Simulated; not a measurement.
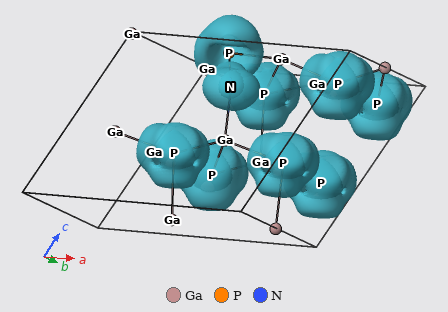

Figure 1: Ga8P8N (cell with a defect). Isosurface of the ELF at 0.7 (cyan), seen at an oblique angle. Core shells and regions of very low density are left out. Sticks mark near contacts.

The SCF solution may not be the lowest one; the program warned that a starting moment wasn't kept; spin-polarised, but the moments vanished.

Level of theory: DFT PBE, scalar-relativistic, plane waves, PAW.

Where are the electrons localised?

Answer. The surface consists of one region on N in which the atom's valence shell and bonds are merged and eight regions on P in which the atom's valence shell and bonds are merged, counted in one cell of 17 atoms. Any copies at cell faces, edges or corners count once. Along the contacts the grid gives the following. P–N (1.64 Å): the ELF peaks at about 0.85 between the atoms; a polar covalent bond. Ga–N (1.92 Å): the ELF peaks at about 0.85 in the valence shell of N, 0.6 Å from its nucleus, and is about 0.45 at the midpoint.

Cost: a run of the PBE relaxation behind this (17 atoms in its input) took 3.9 min (wall time) on 4 threads of AMD EPYC 9R14 (Zen 4), with a peak memory of 1.9 GiB. The host was shared, so the time is rough. The program was a development build.
